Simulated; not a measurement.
```cif
data_structure
_symmetry_space_group_name_H-M 'P 1'
_symmetry_Int_Tables_number 1
_cell_length_a 3.4792
_cell_length_b 3.4792
_cell_length_c 3.4792
_cell_angle_alpha 90.000
_cell_angle_beta 90.000
_cell_angle_gamma 90.000
_cell_volume 42.12
loop_
_atom_site_label
_atom_site_type_symbol
_atom_site_fract_x
_atom_site_fract_y
_atom_site_fract_z
_atom_site_occupancy
Hg1 Hg 0.00000 0.00000 0.00000 1
Tb1 Tb 0.50000 0.50000 0.50000 1
```

Space group Pm-3m; computed pressure about 20 GPa in this cell; the SCF solution may not be the lowest one; no Hubbard U on the f states and no spin–orbit coupling; spin-polarised.

Computed with Kohn-Sham DFT of a periodic cell, r2SCAN, built-in PAW.

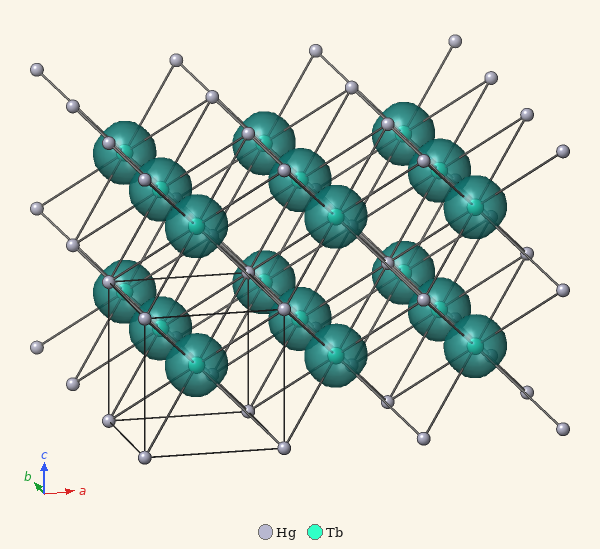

TbHg. Isosurfaces of the spin density (up minus down) at +0.6 (teal) and −0.6 e/Å³ (pink), seen slightly off an axis. Sticks mark near contacts.

**Where is the spin, and how is it ordered?**

The largest spin moments sit on Tb: +6.3 μB in one cell of 2 atoms: parallel main moments, as the calculation's own cell holds one site of this kind. The cell of the calculation (2 atoms) carries 6.6 μB of net spin moment. Only one sign reaches the isovalue.

Run time: the r2SCAN cell relaxation behind this (2 atoms in its input) needed 29 s (wall time) on 2 threads of Arm Neoverse V2, with a peak memory of 0.46 GiB. The command was `dft run input.yaml --threads 2 --pin off --max-ram 5632MiB --backend cpu --events-out ev --progress --plain --runs-dir out`. The host was shared, and the program was a development build.
